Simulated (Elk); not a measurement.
# PbTe: 7 runs along one coordinate

System: PbTe (Fm-3m, 2 atoms in the cell).
Method: Kohn-Sham DFT of a periodic cell, LDA, APW+lo converged, no spin polarisation (Elk 11.2.3 (patched build)).

The 7 runs differ only in the geometry, by an even scaling of the cell at fixed fractional positions. The structure derives from an entry of the Crystallography Open Database.

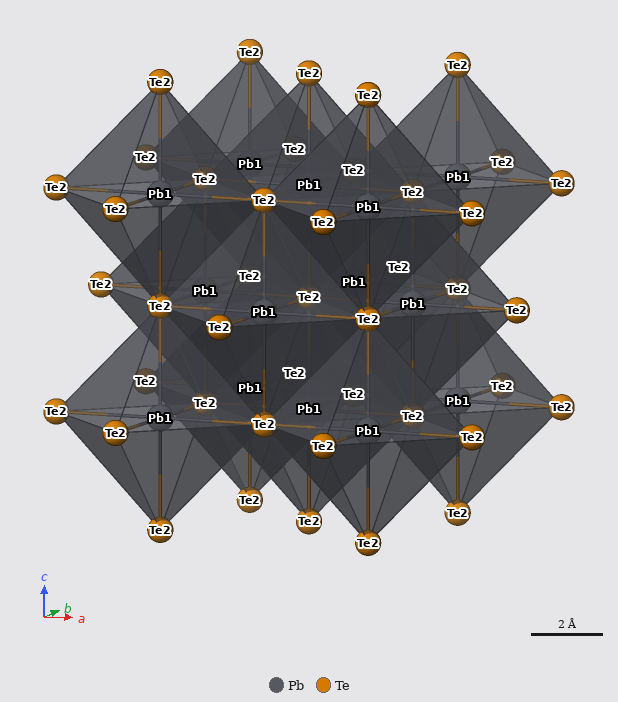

Figure 1. The structure of run 4 (polyhedral view of the cell 4 times as large as that of the calculation, set on its symmetry axes, seen slightly off an axis; polyhedra are completed across the faces of the cell; atoms are numbered from 1 in the order of the input). An atom can appear more than once, as a periodic image.

**Input (elk.in) of run 4**
```
tasks
  0

xctype
  3

rgkmax
  10.0

gmaxvr
  20.0

lmaxapw
  10

lmaxo
  8

nrmtscf
  1.5

nxlo
  2

lorbcnd
  .true.

nempty
  8

epspot
  1e-06

epsengy
  1e-05

maxscl
  120

stype
  3

swidth
  0.001837466

tforce
  .true.

sppath
  './'

avec
  0.00000000000 6.10570510867 6.10570510867
  6.10570510867 0.00000000000 6.10570510867
  6.10570510867 6.10570510867 0.00000000000

atoms
  2
  'Pb.in'
  1
  0.0000000000 0.0000000000 0.0000000000   0.000 0.000 0.000
  'Te.in'
  1
  0.5000000000 0.5000000000 0.5000000000   0.000 0.000 0.000

ngridk
  7 7 7
```

**Species file Pb.in of run 4**
```
 'Pb'                                       : spsymb
 'lead'                                     : spname
  -82.0000                                  : spzn
   377702.4943                              : spmass
  0.220863E-06    2.8000    53.2955    700    : rminsp, rmt, rmaxsp, nrmt
  24                                        : nstsp
   1   0   1   2.00000  T                   : nsp, lsp, ksp, occsp, spcore
   2   0   1   2.00000  T
   2   1   1   2.00000  T
   2   1   2   4.00000  T
   3   0   1   2.00000  T
   3   1   1   2.00000  T
   3   1   2   4.00000  T
   3   2   2   4.00000  T
   3   2   3   6.00000  T
   4   0   1   2.00000  T
   4   1   1   2.00000  T
   4   1   2   4.00000  T
   4   2   2   4.00000  T
   4   2   3   6.00000  T
   4   3   3   6.00000  T
   4   3   4   8.00000  T
   5   0   1   2.00000  T
   5   1   1   2.00000  T
   5   1   2   4.00000  T
   5   2   2   4.00000  F
   5   2   3   6.00000  F
   6   0   1   2.00000  F
   6   1   1   1.00000  F
   6   1   2   1.00000  F
   1                                        : apword
    0.1500   0  F                           : apwe0, apwdm, apwve
   0                                        : nlx
   5                                        : nlorb
   0   2                                    : lorbl, lorbord
    0.1500   0  F                           : lorbe0, lorbdm, lorbve
    0.1500   1  F
   1   2                                    : lorbl, lorbord
    0.1500   0  F                           : lorbe0, lorbdm, lorbve
    0.1500   1  F
   2   2                                    : lorbl, lorbord
    0.1500   0  F                           : lorbe0, lorbdm, lorbve
    0.1500   1  F
   2   2                                    : lorbl, lorbord
    0.1500   0  F                           : lorbe0, lorbdm, lorbve
   -0.7322   0  T
   0   2                                    : lorbl, lorbord
    0.1500   0  F                           : lorbe0, lorbdm, lorbve
   -0.4439   0  T
```

**Species file Te.in of run 4**
```
 'Te'                                       : spsymb
 'tellurium'                                : spname
  -52.0000                                  : spzn
   232600.5708                              : spmass
  0.277350E-06    2.6000    40.9670    600    : rminsp, rmt, rmaxsp, nrmt
  17                                        : nstsp
   1   0   1   2.00000  T                   : nsp, lsp, ksp, occsp, spcore
   2   0   1   2.00000  T
   2   1   1   2.00000  T
   2   1   2   4.00000  T
   3   0   1   2.00000  T
   3   1   1   2.00000  T
   3   1   2   4.00000  T
   3   2   2   4.00000  T
   3   2   3   6.00000  T
   4   0   1   2.00000  T
   4   1   1   2.00000  T
   4   1   2   4.00000  T
   4   2   2   4.00000  F
   4   2   3   6.00000  F
   5   0   1   2.00000  F
   5   1   1   2.00000  F
   5   1   2   2.00000  F
   1                                        : apword
    0.1500   0  F                           : apwe0, apwdm, apwve
   0                                        : nlx
   5                                        : nlorb
   0   2                                    : lorbl, lorbord
    0.1500   0  F                           : lorbe0, lorbdm, lorbve
    0.1500   1  F
   1   2                                    : lorbl, lorbord
    0.1500   0  F                           : lorbe0, lorbdm, lorbve
    0.1500   1  F
   2   2                                    : lorbl, lorbord
    0.1500   0  F                           : lorbe0, lorbdm, lorbve
    0.1500   1  F
   2   2                                    : lorbl, lorbord
    0.1500   0  F                           : lorbe0, lorbdm, lorbve
   -1.5022   0  T
   0   2                                    : lorbl, lorbord
    0.1500   0  F                           : lorbe0, lorbdm, lorbve
   -0.5594   0  T
```

Command:
```bash
OMP_NUM_THREADS=2 elk
```

Lattice vectors (Å) and fractional positions of run 4:
```
   0.000000    3.231000    3.231000
   3.231000    0.000000    3.231000
   3.231000    3.231000    0.000000
Pb  0.000000  0.000000  0.000000
Te  0.500000  0.500000  0.500000
```

Run 5 has the same physical settings and fractional positions; its lattice vectors (Å) are:
```
   0.000000    3.252398    3.252398
   3.252398    0.000000    3.252398
   3.252398    3.252398    0.000000
```

**Results, with one run withheld**

```tsv
run	volume per atom (Å³)	free energy per atom, from the lowest run given (meV)	gap on the mesh (eV)
1	31.706	2.80	0.86
2	32.380	0.00	0.89
3	33.055	1.39	0.92
4	33.730	6.74	0.94
5	34.404	?	?
6	35.079	27.29	0.99
7	35.753	41.94	1.01
```

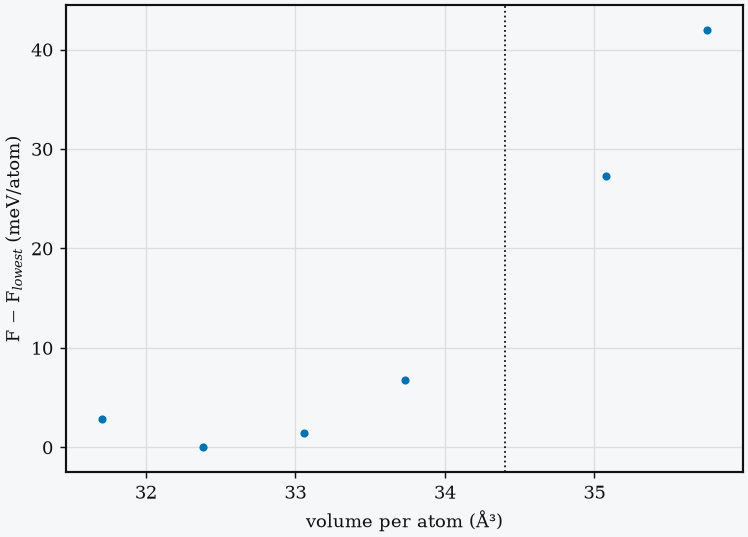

Figure 2. Free energy per atom of the runs given; the dotted line marks run 5.

Estimate the energy of run 5 from the others.

A cubic polynomial in V^(−2/3) (the Birch–Murnaghan form), fitted to the 6 runs given, misses them by at most 0.04 meV per atom. With x = V^(−2/3) − 0.09610 Å⁻², it reads F = 5.1071 − 4838.6 x + 1.1308e+06 x² + 5.7111e+05 x³ (meV per atom). At run 5 it gives 15.44 meV per atom, and the run itself gives 15.50. The fit has its minimum at 32.478 Å³ per atom, where V d²F/dV² gives 48 GPa: the bulk modulus at this level, since symmetry fixes the shape and the positions. The gap on the mesh goes, without turning, from 0.86 eV in run 1 to 1.01 eV in run 7; run 5 has 0.97 eV. These are gaps of this functional on this mesh, which can miss the band edges; they aren't the measured gap.

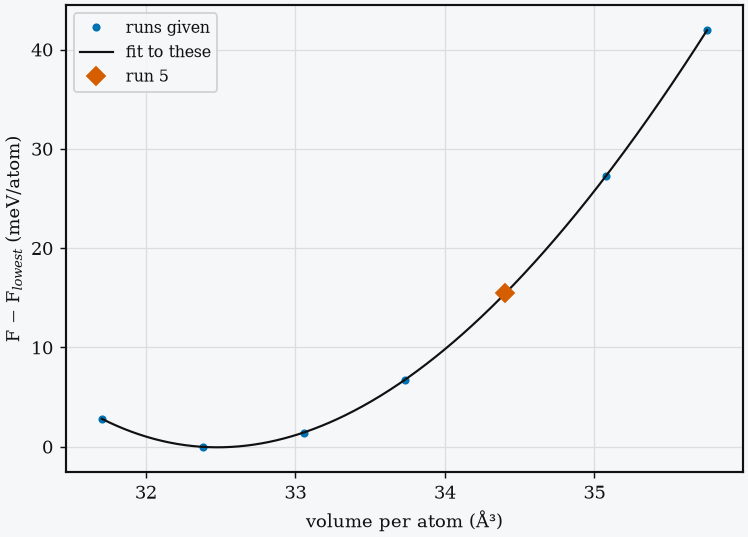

Figure 3. The fit and the withheld run.

**End of the output (run 5)**
```
[...]
 core                        :    104.0000000
 valence                     :    30.00000000
 interstitial                :    3.816410334
 muffin-tins (core leakage)
  species : 1 (Pb)
   atom 1                    :    80.22103620     (  0.1184353145E-02)
  species : 2 (Te)
   atom 1                    :    49.96255347     (  0.4073416294E-03)
 total in muffin-tins        :    130.1835897
 total calculated charge     :    133.9983711
 total charge                :    134.0000000
 error                       :   0.1628891006E-02

┌──────────────────────────────┐
│ Self-consistent loop stopped │
└──────────────────────────────┘

Warning : core states of species 1 leak from the muffin-tin :   0.1184353145E-02

Warning : core states of species 2 leak from the muffin-tin :   0.4073416294E-03

Wrote STATE.OUT

Forces :
 species :    1 (Pb)
  atom :    1
   Hellmann-Feynman          :     0.00000000    0.00000000   -0.00000000
   IBS                       :    -0.00000000   -0.00000000    0.00000000
   total force               :    -0.00000000   -0.00000000   -0.00000000
   total magnitude           :     0.00000000
 species :    2 (Te)
  atom :    1
   Hellmann-Feynman          :     0.00000000    0.00000000    0.00000000
   IBS                       :    -0.00000000    0.00000000   -0.00000000
   total force               :     0.00000000    0.00000000    0.00000000
   total magnitude           :     0.00000000
```

The program warns: core states of species 1 leak from the muffin-tin; core states of species 2 leak from the muffin-tin. Spin–orbit coupling is left out, which matters for Pb.

Cost: 7 timed runs behind this (LDA equation of state; inputs of 2 atoms) needed 33 to 37 s of wall time each (median 36 s), on 2 threads of Arm Neoverse V1. The hosts were shared with other jobs.
